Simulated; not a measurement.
# Al2O3 (R-3): single point with PBE

Aim: the single point of Al2O3 with PBE.

Program: an electronic-structure code. These are calculated values, not measurements. Logs are shortened: lines on timing, memory, paths and dates and some standing lists are left out, and cuts for length are marked.

## 1. The structure

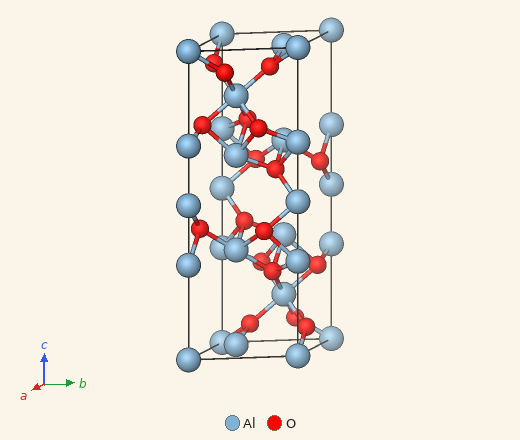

The structure, seen slightly off an axis (aluminium light blue, oxygen red).

Measurements of this composition are mostly on another form, of space group No. 167.

## 2. Single point, PBE

Input file input.yaml:

```yaml
crystal:
  lattice:
    - [2.3988000139, 1.3849478338, 4.4627087]
    - [-2.3988000139, 1.3849478338, 4.4627087]
    - [0.0, -2.7698956675, 4.4627087]
  atoms:
    - { symbol: Al, position: [0.69319815, 0.69319815, 0.69319815] }
    - { symbol: Al, position: [0.30680185, 0.30680185, 0.30680185] }
    - { symbol: Al, position: [0.5, 0.5, 0.5] }
    - { symbol: Al, position: [0.0, 0.0, 0.0] }
    - { symbol: O, position: [0.10797252, 0.39603771, 0.72036147] }
    - { symbol: O, position: [0.27963853, 0.89202748, 0.60396229] }
    - { symbol: O, position: [0.60396229, 0.27963853, 0.89202748] }
    - { symbol: O, position: [0.39603771, 0.72036147, 0.10797252] }
    - { symbol: O, position: [0.72036147, 0.10797252, 0.39603771] }
    - { symbol: O, position: [0.89202748, 0.60396229, 0.27963853] }
hamiltonian:
  xc: pbe
  pseudopotentials: { kind: paw }
kpoints:
  mp_grid: { grid: [7, 7, 7] }
scf:
  occupations: { method: gaussian, width: 0.014 }
output:
  forces: true
  stress: true
  eigenvalues: true
```

Potentials or basis: built-in PAW.

The run is started by

```sh
dft run input.yaml --threads 4 --pin off --max-ram 11264MiB --backend cpu --events-out ev --progress --plain --runs-dir out
```

Log:

```text
Warning: RAYON_NUM_THREADS=4 ignored (pool sized by the plan → 4); use --threads N
Engine: dft, aarch64-unknown-linux-gnu
Pseudopotentials: kind: paw
Pseudopotential: Al, paw, valence charge 3, recommended cutoff 420 eV (normal), Al.paw
Pseudopotential: O, paw, valence charge 6, recommended cutoff 420 eV (normal), O.paw
Functional definition: PBE
  parameter kappa = 0.804
  parameter beta = 0.06672455060314922
  exchange = pbe_x(kappa = kappa, mu = beta*pi^2/3)
  correlation = pbe_c(beta = beta)
Crystal: 10 atoms, lattice volume = 88.956 Å³
Basis set: ecut = 420 eV, 1725 PW (Γ), exchange–correlation on 72×72×72 points (8 copies of the dense FFT grid, shifted against one another)
Bands: 34, of which v1, the nominal top of the filled ones, is band 24 counted from 1 (23 counted from 0)
Symmetry: 6 space group operations
Space group: R-3 (ITA 148), of the structure as read, at distance tolerance 4.5e-5 Å
k-points: 60 of 343
Non-local potential: Al, projectors of the file, l = 0: 2, l = 1: 2, l = 2: 1
Non-local potential: O, projectors of the file, l = 0: 2, l = 1: 2, l = 2: 1
PAW form: soft (Blöchl's): semilocal exchange-correlation on the pseudo side does not see the compensation charge
PAW one-centre angular grid: Al, 110 points (default); XC on 64 Gauss nodes
PAW one-centre angular grid: O, 110 points (default); XC on 64 Gauss nodes
Initial density: superposition of atomic densities (neutral atoms: chi_scale 0, normalization atom), corrected by the library's trained network
Initial wavefunctions: pseudopotential atomic-orbital guess
Functional: x = pbe(κ = 0.804, μ = 0.2195149727645171), c = pbe(β = 0.06672455060314922)
SCF iter   1: F=—  HF=-5568.889984 eV  |F-HF|=—  |Δ(HF+E_count)|=         —  Δρ=2.19e-3  dr2=2.40e-3  ethr=1.77e-3  ⟨swp⟩=7.7  Hψ=11134  notcnv=0  defer=5
preconditioner: auto → Resta (q_TF=auto, 2.462 Å⁻¹)  ε∞=3.5  [insulator: Δε(μ)=6.066 eV  Ē_g=17.409 eV  σ=0.014 eV  W_gap=1.00  n_scr=20 (ndim 8)  ℏωp=27.3 eV  f_vac=0.004  D(μ)=0.00/eV (n_scr^D=0)  ε∞_Penn≈3.5]
SCF iter   2: F=—  HF=-5568.890705 eV  |F-HF|=—  |Δ(HF+E_count)|=   7.21e-4  Δρ=1.16e-3  dr2=6.64e-4  ethr=5.00e-6  ⟨swp⟩=2.5  Hψ=4309  notcnv=0  defer=224
SCF iter   3: F=—  HF=-5568.891220 eV  |F-HF|=—  |Δ(HF+E_count)|=   5.15e-4  Δρ=2.59e-4  dr2=4.31e-5  ethr=1.38e-6  ⟨swp⟩=2.0  Hψ=3272  notcnv=0  defer=164
automatic band count: iteration 3 solves 33 bands in place of 34: the levels show a gap, and the empty bands left out lie too high to hold charge; the band table lists the bands solved (type scf.n_extra_bands for more)
SCF iter   4: F=—  HF=-5568.891244 eV  |F-HF|=—  |Δ(HF+E_count)|=   2.34e-5  Δρ=8.07e-5  dr2=4.60e-6  ethr=8.98e-8  ⟨swp⟩=2.0  Hψ=2958  notcnv=0  defer=164
SCF iter   5: F=—  HF=-5568.891246 eV  |F-HF|=—  |Δ(HF+E_count)|=   2.25e-6  Δρ=2.98e-5  dr2=6.10e-7  ethr=9.59e-9  ⟨swp⟩=2.0  Hψ=2898  notcnv=0  defer=164
SCF iter   6: F=-5568.891246 eV  HF=-5568.891246 eV  |F-HF|=4.30e-8  |Δ(HF+E_count)|=   4.24e-8  Δρ=6.10e-6  dr2=2.43e-8  ethr=2.08e-10  ⟨swp⟩=11.2  Hψ=9916  notcnv=0
SCF 1 converged in 6 iterations: F = -5568.891246 eV  dr2 = 2.43e-8
SCF converged after 6 iterations
Free energy (F): -5568.891246 eV
Harris-Foulkes:  -5568.891246 eV  (|F-HF|=4.30e-8)
Internal energy: -5568.891246 eV  (E = F + TS)
E sigma→0 (E₀):  -5568.891246 eV
Fermi energy:    10.015744 eV
--- Per-component energies (eV) ---
  E_band       = 33.629183
  E_kinetic    = 1184.863707
  E_local      = -2145.318211  (includes V_loc(G=0)·N_el)
  E_nonlocal   = 324.668650
  E_hartree    = 800.318175
  E_xc         = -614.060883
  E_vxc        = -697.607359  (∫ρ·V_xc dr)
  E_paw        = -2822.007609  (= ΣΔE_a)
  E_vpaw       = -233.629975  (= ΣTr[D̂ρ^β])
  E_aug_tail   = 0.015196  (compensation charges beyond the density's cutoff)
  E_ewald      = -2297.370271
  E_smearing   = -0.000000  (= −TS)
  E_closure    = -0.000000  (closes the sum)
  Σ components = -5568.891246   (vs F -5568.891246, Δ=0.00e0)
--- Forces (eV/Å), atoms counted from 1 ---
  atom   1  Al    -0.00000000     0.00000000     0.04787458
  atom   2  Al     0.00000000    -0.00000000    -0.04787458
  atom   3  Al     0.00000000     0.00000000    -0.00000000
  atom   4  Al     0.00000000     0.00000000     0.00000000
  atom   5  O      0.02118791    -0.09132262     0.23054278
  atom   6  O     -0.06849376    -0.06401058    -0.23054278
  atom   7  O      0.08968167    -0.02731205    -0.23054278
  atom   8  O     -0.08968167     0.02731205     0.23054278
  atom   9  O      0.06849376     0.06401058     0.23054278
  atom  10  O     -0.02118791     0.09132262    -0.23054278
  max |Σ_I F_I| component: 4.16e-17 eV/Å
--- Stress (GPa, compression-positive) ---
        8.103290       0.000010      -0.000000
       -0.000010       8.103290      -0.000000
       -0.000000      -0.000000       7.863359
  P = ⅓ Tr σ = 8.0233 GPa (80.233 kbar)
--- Band table (eV; the first three rows and the last of 60) ---
  k-point 0: bands = ["-12.2188", "-9.8385", "-9.4983", "-9.4983", "-9.4842", "-9.4842", "0.3720", "1.4871", "1.9080", "1.9080", "2.1928", "2.5146", "2.5146", "3.9200", "4.1976", "5.5944", "5.5944", "5.9977", "5.9977", "6.2096", "6.2096", "6.9390", "6.9650", "6.9650", "13.0524", "16.0195", "17.9031", "18.7213", "18.7213", "18.7820", "19.4023", "19.7838", "19.7838"]
  k-point 1: bands = ["-12.1180", "-9.8773", "-9.6884", "-9.6390", "-9.4052", "-9.3695", "0.4329", "1.3511", "1.7061", "1.8603", "2.3848", "2.7187", "2.8624", "4.1838", "4.5246", "5.2878", "5.4531", "5.8696", "5.9990", "6.0456", "6.1000", "6.7039", "6.9291", "6.9692", "13.5114", "16.3352", "17.4704", "18.3140", "18.5733", "18.8279", "19.2615", "19.7008", "20.0352"]
  k-point 2: bands = ["-11.8290", "-10.2420", "-9.7727", "-9.7018", "-9.3996", "-9.3210", "0.5860", "1.0589", "1.7948", "1.9834", "2.3321", "3.3564", "3.5742", "4.5316", "4.7959", "4.8829", "5.1276", "5.3667", "5.6911", "5.9621", "6.1096", "6.4440", "6.8403", "6.8971", "14.5454", "16.8600", "16.9401", "17.6050", "18.1147", "18.6436", "19.1281", "19.3692", "19.8558"]
  k-point 59: bands = ["-11.7323", "-10.4454", "-9.7731", "-9.7016", "-9.3682", "-9.3274", "0.9792", "1.5303", "2.2161", "2.4410", "2.7889", "2.8865", "3.3507", "4.0012", "4.2527", "4.6916", "4.9505", "5.2253", "5.6653", "5.7397", "6.0200", "6.1107", "6.7186", "6.8664", "15.5218", "15.7281", "17.5733", "18.3001", "18.8058", "19.1136", "19.2535", "19.4943", "19.9464"]
```

It took 2.8 s on 4 threads of Arm Neoverse V1, shared host; peak memory 0.46 GiB.

What came out:

- Free energy: -5568.8912 eV
- Pressure: 8.0 GPa
- Largest force: 0.249 eV/Å
- Band gap on the k mesh: 6.07 eV, indirect (least direct gap 6.09 eV)

Forces in eV/Å, atoms in the order of the input:
```
Al   0.000  0.000  0.048
Al   0.000  0.000 -0.048
Al   0.000  0.000  0.000
Al   0.000  0.000  0.000
O    0.021 -0.091  0.231
O   -0.068 -0.064 -0.231
O    0.090 -0.027 -0.231
O   -0.090  0.027  0.231
O    0.068  0.064  0.231
O   -0.021  0.091 -0.231
```

Levels at points of the mesh, in eV from the valence-band top:
```
           k point  band 22  band 23  band 24  band 25  band 26  band 27
(0.00, 0.00, 0.00)    -0.04    -0.01    -0.01     6.07     9.04    10.92
```

Caveat: odd divisions of the mesh miss points on the zone boundary, where band edges often lie, so the gap on the mesh can be too wide; the pressure holds a Pulay correction of +0.8 GPa for the finite cutoff. A k mesh can miss the band edges.
